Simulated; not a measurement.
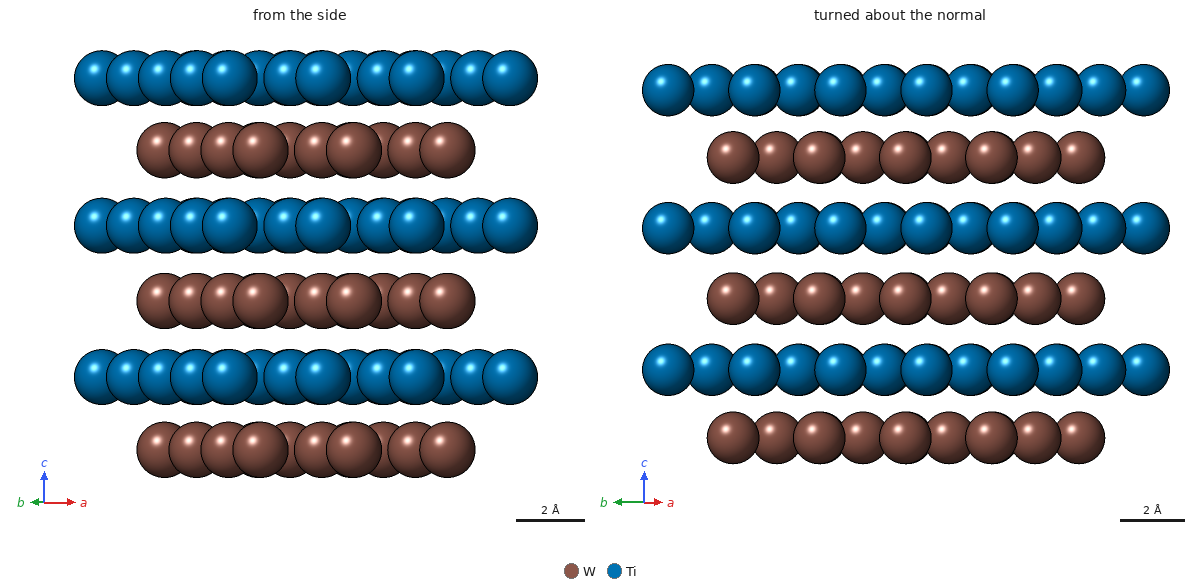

A spheres-only picture of a periodic slab, seen from the side and turned about the normal. The surface normal points up in side views; the vacuum is left out. 3×4 cells are drawn in the plane, with atoms at the edges repeated.

The cell holds 3 Ti, 3 W. The slab was cut from bulk TiW (Cmmm).

Q: Which species face the vacuum on either side?

A: The top face ends in Ti, the bottom face in W. The faces differ, so the slab can carry a dipole.

Q: What is the slab's thickness, atom centre to atom centre?

A: About 11 Å from the lowest to the highest atom.

Q: Name the atomic layers in order from the top face down.

A: Six planes: Ti / W / Ti / W / Ti / W.

Q: What is the orientation of the surface?

A: (0 0 1).

The calculation used an electronic-structure code, DFT PBE, scalar-relativistic, plane waves, PAW, with E_cut = 420 eV, k-points on a 13×13×1 grid, Gaussian smearing of 0.1 eV, no spin polarisation.

Q: Give the work function of each face.

A: 4.39 eV at the top and 4.99 eV at the bottom.

Origin of the cell: a structure listed in the Materials Project, from which, or from its relaxed cell, a slab was cut. The atoms were relaxed in a fixed cell with DFT PBE, scalar-relativistic, plane waves, PAW.

Cost: the PBE relaxation behind this (6 atoms in its input) took 2.2 min of wall time on 2 threads of Arm Neoverse V1, with a peak memory of 0.64 GiB. The command was `dft run input.yaml --threads 2 --pin off --max-ram 5632MiB --backend cpu --events-out ev --progress --plain --runs-dir out`. The host was shared, so the time is rough. The program was a development build.
